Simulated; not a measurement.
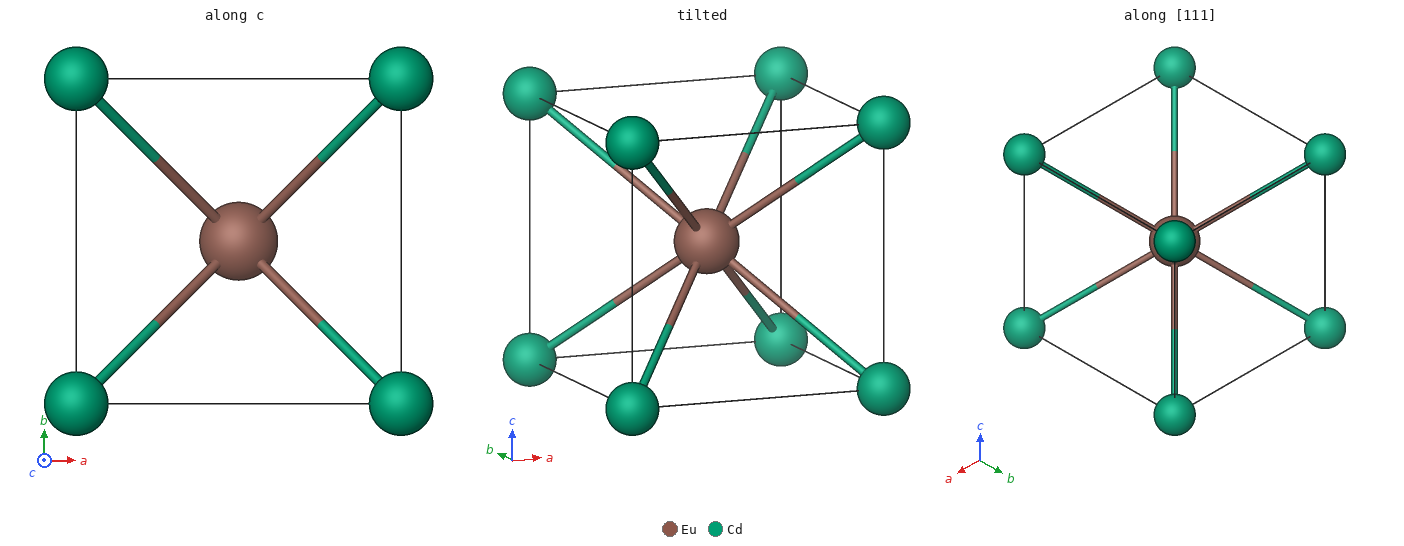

Ball-and-stick representation of a periodic structure, projected along the c axis, slightly off an axis and along [111]. The wireframe shows the conventional unit cell.

The cell is given by a = 3.917 Å, b = 3.917 Å, c = 3.917 Å, α = 90.00°, β = 90.00°, γ = 90.00°.

### Which compound is drawn?

EuCd. The cell holds 1 Eu, 1 Cd, counting shared atoms by their share.

### Which textbook structure type do you recognise?

Caesium chloride (CsCl, B2) type.

### What are the neighbours of Eu?

Each Eu has eight Cd in a cubic arrangement at about 3.4 Å.

### How far does the bonding extend?

The bonds build a three-dimensional framework.

Provenance: a structure listed in the Materials Project. Earlier steps of the study may have refined or changed the cell and positions. It was the input of a calculation with the program.

The run behind this (4 atoms in its input) took 4.5 min (wall time) on 2 threads of Arm Neoverse V1, with a peak memory of 1.5 GiB. The host was shared, and the program was a development build.
